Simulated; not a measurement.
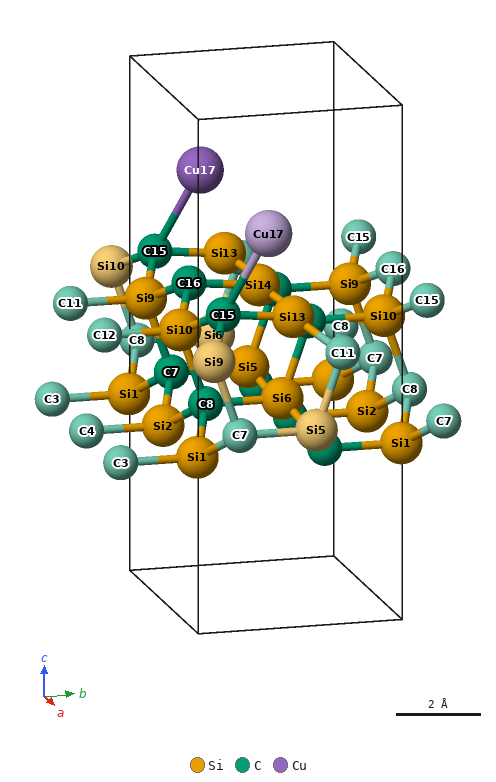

Figure 1. The input geometry (ball-and-stick view of the cell of the calculation, with the vacuum cut short, seen slightly off an axis; neighbours outside the cell are drawn fainter; atoms are numbered from 1 in the order of the input). An atom can appear more than once, as a periodic image.

# Single-point calculation, with input and output: CuSi8C8 (part 1 of 2)

CuSi8C8 (slab, 17 atoms in the cell), computed with DFT PBE+D3(BJ), scalar-relativistic, plane waves, PAW, PAW set soft_1, spin-polarised.

The structure derives from an entry of the Crystallography Open Database. Figures and captions count atoms from 1; the log counts them from 0 in places.

Input:
```yaml
crystal:
  lattice:
    - [6.1399130002, 0.0, 0.0]
    - [0.0, 5.038179463, 0.0]
    - [0.0, 0.0, 20.5689664841]
  atoms:
    - { symbol: Si, position: [0.0, 0.99540062, 0.1944677193] }
    - { symbol: Si, position: [0.5, 0.99540062, 0.1944677193] }
    - { symbol: C, position: [0.0, 0.61959938, 0.1944677193] }
    - { symbol: C, position: [0.5, 0.61959938, 0.1944677193] }
    - { symbol: Si, position: [0.25, 0.49540062, 0.2375530199] }
    - { symbol: Si, position: [0.75, 0.49540062, 0.2375530199] }
    - { symbol: C, position: [0.25, 0.11959938, 0.2375530199] }
    - { symbol: C, position: [0.75, 0.11959938, 0.2375530199] }
    - { symbol: Si, position: [0.25, 0.993864122, 0.3280224332] }
    - { symbol: Si, position: [0.75, 0.993864122, 0.3280224332] }
    - { symbol: C, position: [0.25, 0.6246697045, 0.3281616961] }
    - { symbol: C, position: [0.75, 0.6246697045, 0.3281616961] }
    - { symbol: Si, position: [0.0, 0.4648708404, 0.3547612937] }
    - { symbol: Si, position: [0.5, 0.4648708404, 0.3547612937] }
    - { symbol: C, position: [0.0, 0.1223800478, 0.3631182194] }
    - { symbol: C, position: [0.5, 0.1223800478, 0.3631182194] }
    - { symbol: Cu, position: [0.1666666667, 0.2890467144, 0.470075465], spin: 1.0 }
basis:
  ecutwfc: 420
kpoints:
  mp_grid: { grid: [5, 5, 1] }
hamiltonian:
  xc: pbe
  pseudopotentials: { kind: paw, paw: { folder: soft_1 } }
  dispersion: d3bj
scf:
  occupations: { method: gaussian, width: 0.05 }
output:
  forces: true
  eigenvalues: true
  populations: true
  write_density: true
  write_potential: true
  elf: true
  volumetric_format: npy
magnetization:
  spin_polarized: true
efield:
  axis: 3
  dipole_correction: true
  ramp_width: 0.04
```

Machine: 4 threads of Arm Neoverse V1, 24 GiB of memory available, shared host.

Command:
```bash
dft run input.yaml --threads 4 --pin off --max-ram 12288MiB --backend cpu --events-out ev --progress --plain --runs-dir out
```

Log:
```
Engine: dft, aarch64-unknown-linux-gnu
Pseudopotentials: kind: paw
Pseudopotential: Si, paw, valence charge 4, recommended cutoff 420 eV (normal), [file]
Pseudopotential: C, paw, valence charge 4, recommended cutoff 420 eV (normal), [file]
Pseudopotential: Cu, paw, valence charge 19, recommended cutoff 420 eV (normal), [file]
Functional definition: PBE
  parameter kappa = 0.804
  parameter beta = 0.06672455060314922
  exchange = pbe_x(kappa = kappa, mu = beta*pi^2/3)
  correlation = pbe_c(beta = beta)
Crystal: 17 atoms, lattice volume = 636.280 Å³
Basis set: ecut = 420 eV, 12469 PW (Γ), exchange–correlation on 90×72×288 points (8 copies of the dense FFT grid, shifted against one another)
Bands: 59, of which v1, the nominal top of the filled ones, is band 42 counted from 1 (41 counted from 0)
Symmetry: 1 space group operations
k-points: 13 of 25 (time reversal used)
Non-local potential: Si, projectors of the file, l = 0: 2, l = 1: 2, l = 2: 1
Non-local potential: C, projectors of the file, l = 0: 2, l = 1: 2, l = 2: 1
Non-local potential: Cu, projectors of the file, l = 0: 3, l = 1: 2, l = 2: 3, l = 3: 1
PAW form: soft (Blöchl's): semilocal exchange-correlation on the pseudo side does not see the compensation charge
PAW one-centre angular grid: Si, 110 points (default); XC on 64 Gauss nodes
PAW one-centre angular grid: C, 110 points (default); XC on 64 Gauss nodes
PAW one-centre angular grid: Cu, 590 points (default); XC on 64 Gauss nodes
Initial density: superposition of atomic densities (neutral atoms: chi_scale 0, normalization atom)
Starting moments: Σ|m| = 1 μB on 1 of 17 sites
Initial wavefunctions: pseudopotential atomic-orbital guess
Functional: x = pbe(κ = 0.804, μ = 0.2195149727645171), c = pbe(β = 0.06672455060314922)
SCF iter   1: F=—  HF=-13739.529180 eV  |F-HF|=—  |Δ(HF+E_count)|=         —  Δρ=1.73e-1 (↑7.71e-2 ↓1.73e-1)  dr2=6.04e2  dr2_m=1.58e1  M=3.153 μB ∫|m|=4.178 μB  β_m=1.00  ethr=3.10e-3  p=0.000 e·Å  D=3.52e-7 V/Å  ΔV_dip=-0.00 eV  dr2_dipole=1.00e2  V_vac-E_F(+/−)=5.48/5.48 eV  ⟨swp⟩=10.7  Hψ=9986  notcnv=0  defer=50
efield: sawtooth ramp at fractional position 0.8123 (placed from the atoms, in the widest stretch of the axis that holds none; the zero of the levels goes with the place), width 0.0400; the density the first Hamiltonian is built on has a dipole p = 0.000 e·Å; the dipole correction subtracts the counter field D = 3.52e-7 V/Å, which shifts the + side's vacuum level by -0.00 eV against the − side's; the planar-averaged density in the ramp window peaks in size at 4.2e-6 e/Å³
preconditioner: auto → LDOS  [metal: Δε(μ)=0.021 eV  Ē_g=10.861 eV  σ=0.050 eV  W_gap=0.23  n_scr=80 (ndim 8)  ℏωp=12.7 eV  f_vac=0.588  D(μ)=6.02/eV (n_scr^D=24)]
spin=Collinear: LDOS preconditioning applied to the charge; magnetization (m = ρ↑ − ρ↓) channel mixes plain (no charge-response kernel on spin).
SCF iter   2: F=—  HF=-13715.015242 eV  |F-HF|=—  |Δ(HF+E_count)|=    2.45e1  Δρ=7.29e-2 (↑7.29e-2 ↓5.16e-2)  dr2=1.48e2  dr2_m=2.07e0  M=2.712 μB ∫|m|=3.562 μB  β_m=0.30  ethr=3.10e-3  p=0.149 e·Å  D=4.23e-2 V/Å  ΔV_dip=-0.87 eV  dr2_dipole=2.04e1  V_vac-E_F(+/−)=4.79/5.66 eV  ⟨swp⟩=4.3  Hψ=3681  notcnv=0  defer=287  κ⁻¹=1.0e0(r=1)
SCF iter   3: F=—  HF=-13709.730100 eV  |F-HF|=—  |Δ(HF+E_count)|=    5.29e0  Δρ=6.18e-2 (↑6.02e-2 ↓6.18e-2)  dr2=8.29e0  dr2_m=2.03e1  M=0.954 μB ∫|m|=1.113 μB  β_m=0.30  ethr=3.10e-3  p=0.269 e·Å  D=7.66e-2 V/Å  ΔV_dip=-1.58 eV  dr2_dipole=1.47e-1  V_vac-E_F(+/−)=4.15/5.73 eV  ⟨swp⟩=4.8  Hψ=3304  notcnv=0  defer=279  κ⁻¹=1.1e-2(r=2)
SCF iter   4: F=—  HF=-13711.188203 eV  |F-HF|=—  |Δ(HF+E_count)|=    1.46e0  Δρ=4.59e-2 (↑4.37e-2 ↓4.59e-2)  dr2=2.32e0  dr2_m=1.13e1  M=0.987 μB ∫|m|=1.093 μB  β_m=0.30  ethr=3.10e-3  p=0.209 e·Å  D=5.95e-2 V/Å  ΔV_dip=-1.22 eV  dr2_dipole=2.00e-1  V_vac-E_F(+/−)=4.14/5.37 eV  ⟨swp⟩=3.2  Hψ=2904  notcnv=0  defer=319  κ⁻¹=5.6e-3(r=3)
SCF iter   5: F=—  HF=-13712.462410 eV  |F-HF|=—  |Δ(HF+E_count)|=    1.27e0  Δρ=3.50e-2 (↑3.08e-2 ↓3.50e-2)  dr2=4.05e-1  dr2_m=6.27e0  M=0.957 μB ∫|m|=1.037 μB  β_m=0.30  ethr=2.79e-3  p=0.133 e·Å  D=3.79e-2 V/Å  ΔV_dip=-0.78 eV  dr2_dipole=8.09e-2  V_vac-E_F(+/−)=4.19/4.97 eV  ⟨swp⟩=3.5  Hψ=2664  notcnv=0  defer=319  κ⁻¹=6.4e-4(r=4)
SCF iter   6: F=—  HF=-13713.011655 eV  |F-HF|=—  |Δ(HF+E_count)|=   5.49e-1  Δρ=2.53e-2 (↑2.24e-2 ↓2.53e-2)  dr2=1.22e-1  dr2_m=3.31e0  M=0.913 μB ∫|m|=0.980 μB  β_m=0.30  ethr=4.88e-4  p=0.106 e·Å  D=3.00e-2 V/Å  ΔV_dip=-0.62 eV  dr2_dipole=1.45e-2  V_vac-E_F(+/−)=4.21/4.83 eV  ⟨swp⟩=3.4  Hψ=2600  notcnv=0  defer=315  κ⁻¹=3.4e-5(r=5)
SCF iter   7: F=—  HF=-13713.208550 eV  |F-HF|=—  |Δ(HF+E_count)|=   1.97e-1  Δρ=1.74e-2 (↑1.70e-2 ↓1.74e-2)  dr2=2.42e-2  dr2_m=1.73e0  M=0.873 μB ∫|m|=0.934 μB  β_m=0.78  ethr=1.47e-4  p=0.094 e·Å  D=2.68e-2 V/Å  ΔV_dip=-0.55 eV  dr2_dipole=1.02e-3  V_vac-E_F(+/−)=4.20/4.75 eV  ⟨swp⟩=2.1  Hψ=1890  notcnv=0  defer=315
Mixer restart at iter 7: flushing history
spin-set hold released at iteration 7 (site moments contracting): the magnetisation degrees of freedom join the quasi-Newton model from the next iteration; the mixer history was flushed
SCF iter   8: F=—  HF=-13713.355038 eV  |F-HF|=—  |Δ(HF+E_count)|=   1.46e-1  Δρ=4.51e-3 (↑4.40e-3 ↓4.51e-3)  dr2=8.81e-3  dr2_m=1.14e-1  M=0.855 μB ∫|m|=0.900 μB  β_m=0.36  ethr=2.92e-5  p=0.097 e·Å  D=2.75e-2 V/Å  ΔV_dip=-0.57 eV  dr2_dipole=2.51e-5  V_vac-E_F(+/−)=4.17/4.74 eV  ⟨swp⟩=2.9  Hψ=2718  notcnv=0  defer=314
density mixer auto → msr1: a metal under ldos (density of states about μ 0.57 of a free-electron gas's, 80 screened modes)
SCF iter   9: F=—  HF=-13713.364708 eV  |F-HF|=—  |Δ(HF+E_count)|=   9.67e-3  Δρ=5.09e-4 (↑5.09e-4 ↓3.81e-4)  dr2=3.61e-3  dr2_m=4.98e-4  M=0.867 μB ∫|m|=0.903 μB  β_m=0.68  ethr=1.06e-5  p=0.100 e·Å  D=2.85e-2 V/Å  ΔV_dip=-0.59 eV  dr2_dipole=5.69e-6  V_vac-E_F(+/−)=4.15/4.74 eV  ⟨swp⟩=2.6  Hψ=2774  notcnv=0  defer=309
SCF iter  10: F=—  HF=-13713.442841 eV  |F-HF|=—  |Δ(HF+E_count)|=   7.81e-2  Δρ=5.48e-4 (↑5.30e-4 ↓5.48e-4)  dr2=3.93e-3  dr2_m=2.76e-4  M=0.941 μB ∫|m|=0.973 μB  β_m=0.57  ethr=4.35e-6  p=0.109 e·Å  D=3.09e-2 V/Å  ΔV_dip=-0.64 eV  dr2_dipole=1.44e-4  V_vac-E_F(+/−)=4.10/4.74 eV  ⟨swp⟩=2.6  Hψ=2555  notcnv=0  defer=309
SCF iter  11: F=—  HF=-13713.442804 eV  |F-HF|=—  |Δ(HF+E_count)|=   3.69e-5  Δρ=4.28e-4 (↑3.46e-4 ↓4.28e-4)  dr2=2.87e-3  dr2_m=2.47e-4  M=0.949 μB ∫|m|=0.981 μB  β_m=0.52  ethr=4.35e-6  p=0.108 e·Å  D=3.07e-2 V/Å  ΔV_dip=-0.63 eV  dr2_dipole=3.15e-4  V_vac-E_F(+/−)=4.11/4.74 eV  ⟨swp⟩=2.3  Hψ=2590  notcnv=0  defer=304
SCF iter  12: F=—  HF=-13713.443218 eV  |F-HF|=—  |Δ(HF+E_count)|=   4.14e-4  Δρ=3.26e-4 (↑2.43e-4 ↓3.26e-4)  dr2=1.32e-3  dr2_m=1.77e-4  M=0.965 μB ∫|m|=0.997 μB  β_m=0.76  ethr=3.46e-6  p=0.109 e·Å  D=3.09e-2 V/Å  ΔV_dip=-0.64 eV  dr2_dipole=1.12e-4  V_vac-E_F(+/−)=4.10/4.74 eV  ⟨swp⟩=1.5  Hψ=1277  notcnv=0  defer=304
SCF iter  13: F=—  HF=-13713.444222 eV  |F-HF|=—  |Δ(HF+E_count)|=   1.00e-3  Δρ=1.34e-4 (↑1.34e-4 ↓1.18e-4)  dr2=2.63e-4  dr2_m=8.56e-5  M=0.989 μB ∫|m|=1.026 μB  β_m=0.88  ethr=1.59e-6  p=0.111 e·Å  D=3.15e-2 V/Å  ΔV_dip=-0.65 eV  dr2_dipole=1.37e-4  V_vac-E_F(+/−)=4.10/4.74 eV  ⟨swp⟩=2.0  Hψ=1955  notcnv=0  defer=304
SCF iter  14: F=—  HF=-13713.444452 eV  |F-HF|=—  |Δ(HF+E_count)|=   2.30e-4  Δρ=1.39e-4 (↑1.39e-4 ↓9.38e-5)  dr2=5.25e-4  dr2_m=6.44e-5  M=0.992 μB ∫|m|=1.032 μB  β_m=0.94  ethr=3.16e-7  p=0.112 e·Å  D=3.17e-2 V/Å  ΔV_dip=-0.65 eV  dr2_dipole=2.58e-4  V_vac-E_F(+/−)=4.10/4.75 eV  ⟨swp⟩=2.2  Hψ=2050  notcnv=0  defer=304
SCF iter  15: F=—  HF=-13713.444596 eV  |F-HF|=—  |Δ(HF+E_count)|=   1.44e-4  Δρ=1.05e-4 (↑1.05e-4 ↓1.04e-4)  dr2=2.97e-4  dr2_m=3.20e-5  M=0.992 μB ∫|m|=1.035 μB  β_m=0.86  ethr=3.16e-7  p=0.114 e·Å  D=3.24e-2 V/Å  ΔV_dip=-0.67 eV  dr2_dipole=5.73e-5  V_vac-E_F(+/−)=4.09/4.75 eV  ⟨swp⟩=2.0  Hψ=2012  notcnv=0  defer=304
SCF iter  16: F=—  HF=-13713.444753 eV  |F-HF|=—  |Δ(HF+E_count)|=   1.57e-4  Δρ=4.92e-5 (↑4.92e-5 ↓3.59e-5)  dr2=2.97e-5  dr2_m=4.67e-6  M=0.994 μB ∫|m|=1.053 μB  β_m=0.85  ethr=3.16e-7  p=0.117 e·Å  D=3.33e-2 V/Å  ΔV_dip=-0.68 eV  dr2_dipole=4.22e-7  V_vac-E_F(+/−)=4.08/4.76 eV  ⟨swp⟩=2.3  Hψ=2163  notcnv=0  defer=304
SCF iter  17: F=—  HF=-13713.444859 eV  |F-HF|=—  |Δ(HF+E_count)|=   1.06e-4  Δρ=2.36e-5 (↑2.36e-5 ↓1.79e-5)  dr2=1.26e-5  dr2_m=1.07e-6  M=0.995 μB ∫|m|=1.059 μB  β_m=0.78  ethr=3.58e-8  p=0.117 e·Å  D=3.34e-2 V/Å  ΔV_dip=-0.69 eV  dr2_dipole=2.82e-7  V_vac-E_F(+/−)=4.08/4.77 eV  ⟨swp⟩=3.3  Hψ=2786  notcnv=0  defer=304
SCF iter  18: F=—  HF=-13713.444860 eV  |F-HF|=—  |Δ(HF+E_count)|=   1.14e-7  Δρ=1.06e-5 (↑1.06e-5 ↓7.76e-6)  dr2=2.12e-6  dr2_m=3.15e-7  M=0.995 μB ∫|m|=1.060 μB  β_m=0.80  ethr=1.51e-8  p=0.117 e·Å  D=3.33e-2 V/Å  ΔV_dip=-0.69 eV  dr2_dipole=3.94e-7  V_vac-E_F(+/−)=4.08/4.77 eV  ⟨swp⟩=2.0  Hψ=2101  notcnv=0  defer=304
SCF iter  19: F=—  HF=-13713.444860 eV  |F-HF|=—  |Δ(HF+E_count)|=   5.91e-7  Δρ=6.71e-6 (↑5.59e-6 ↓6.71e-6)  dr2=1.01e-6  dr2_m=8.87e-8  M=0.995 μB ∫|m|=1.060 μB  β_m=0.73  ethr=2.55e-9  p=0.117 e·Å  D=3.33e-2 V/Å  ΔV_dip=-0.68 eV  dr2_dipole=1.87e-7  V_vac-E_F(+/−)=4.08/4.77 eV  ⟨swp⟩=2.0  Hψ=2196  notcnv=0  defer=304
SCF iter  20: F=—  HF=-13713.444860 eV  |F-HF|=—  |Δ(HF+E_count)|=   2.57e-8  Δρ=2.90e-6 (↑2.90e-6 ↓1.95e-6)  dr2=4.52e-8  dr2_m=2.91e-8  M=0.995 μB ∫|m|=1.059 μB  β_m=0.86  ethr=1.20e-10  p=0.117 e·Å  D=3.32e-2 V/Å  ΔV_dip=-0.68 eV  dr2_dipole=1.60e-10  V_vac-E_F(+/−)=4.08/4.77 eV  ⟨swp⟩=32.7  Hψ=20163  notcnv=0
SCF iter  21: F=—  HF=-13713.444860 eV  |F-HF|=—  |Δ(HF+E_count)|=   1.10e-7  Δρ=1.39e-6 (↑1.39e-6 ↓1.33e-6)  dr2=3.04e-8  dr2_m=5.05e-9  M=0.995 μB ∫|m|=1.060 μB  β_m=0.84  ethr=5.45e-11  p=0.117 e·Å  D=3.32e-2 V/Å  ΔV_dip=-0.68 eV  dr2_dipole=2.48e-9  V_vac-E_F(+/−)=4.08/4.77 eV  ⟨swp⟩=14.0  Hψ=11344  notcnv=0
SCF iter  22: F=—  HF=-13713.444860 eV  |F-HF|=—  |Δ(HF+E_count)|=   2.13e-8  Δρ=2.34e-6 (↑2.34e-6 ↓2.11e-6)  dr2=8.47e-8  dr2_m=1.78e-9  M=0.995 μB ∫|m|=1.060 μB  β_m=0.60  ethr=3.67e-11  p=0.117 e·Å  D=3.33e-2 V/Å  ΔV_dip=-0.68 eV  dr2_dipole=4.02e-9  V_vac-E_F(+/−)=4.08/4.77 eV  ⟨swp⟩=12.3  Hψ=10823  notcnv=0  recentre
SCF iter  23: F=—  HF=-13713.444860 eV  |F-HF|=—  |Δ(HF+E_count)|=   4.08e-9  Δρ=6.46e-7 (↑6.46e-7 ↓6.41e-7)  dr2=4.52e-9  dr2_m=1.52e-9  M=0.995 μB ∫|m|=1.060 μB  β_m=0.69  ethr=3.67e-11  p=0.117 e·Å  D=3.33e-2 V/Å  ΔV_dip=-0.68 eV  dr2_dipole=6.97e-10  V_vac-E_F(+/−)=4.08/4.77 eV  ⟨swp⟩=12.7  Hψ=10642  notcnv=0
SCF iter  24: F=—  HF=-13713.444860 eV  |F-HF|=—  |Δ(HF+E_count)|=   4.06e-9  Δρ=3.82e-7 (↑3.82e-7 ↓3.25e-7)  dr2=6.57e-10  dr2_m=6.00e-10  M=0.995 μB ∫|m|=1.060 μB  β_m=0.80  ethr=5.45e-12  p=0.117 e·Å  D=3.33e-2 V/Å  ΔV_dip=-0.68 eV  dr2_dipole=5.01e-13  V_vac-E_F(+/−)=4.08/4.77 eV  ⟨swp⟩=10.1  Hψ=9505  notcnv=0
SCF iter  25: F=—  HF=-13713.444860 eV  |F-HF|=—  |Δ(HF+E_count)|=   2.63e-9  Δρ=2.25e-7 (↑2.14e-7 ↓2.25e-7)  dr2=6.43e-10  dr2_m=1.48e-10  M=0.995 μB ∫|m|=1.060 μB  β_m=0.78  ethr=1.00e-12  p=0.117 e·Å  D=3.33e-2 V/Å  ΔV_dip=-0.68 eV  dr2_dipole=7.66e-12  V_vac-E_F(+/−)=4.08/4.77 eV  ⟨swp⟩=9.8  Hψ=9250  notcnv=0
SCF iter  26: F=-13713.444860 eV  HF=-13713.444860 eV  |F-HF|=3.64e-12  |Δ(HF+E_count)|=  3.93e-10  Δρ=9.55e-8 (↑8.22e-8 ↓9.55e-8)  dr2=9.36e-11  dr2_m=3.81e-11  M=0.995 μB ∫|m|=1.060 μB  ethr=1.00e-12  p=0.117 e·Å  D=3.33e-2 V/Å  ΔV_dip=-0.68 eV  dr2_dipole=3.78e-13  V_vac-E_F(+/−)=4.08/4.77 eV  ⟨swp⟩=9.1  Hψ=8816  notcnv=0
SCF 1 converged in 26 iterations: F = -13713.444860 eV  dr2 = 9.36e-11
  greatest PAW one-centre occupation: 1.000 electrons in one spin orbital (limit 2), on the Cu atom at site 16 (counted from 0), in its partial waves of l = 0
```

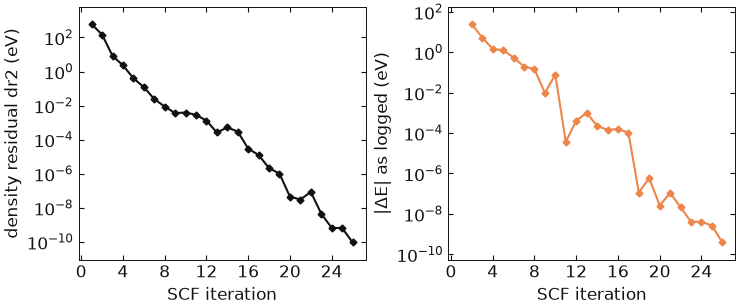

Figure 2. Convergence of the self-consistent field: density residual dr2 and size of the energy change against the SCF iteration. The residual falls unevenly and jumps up by a factor of two or more 2 times on the way down.
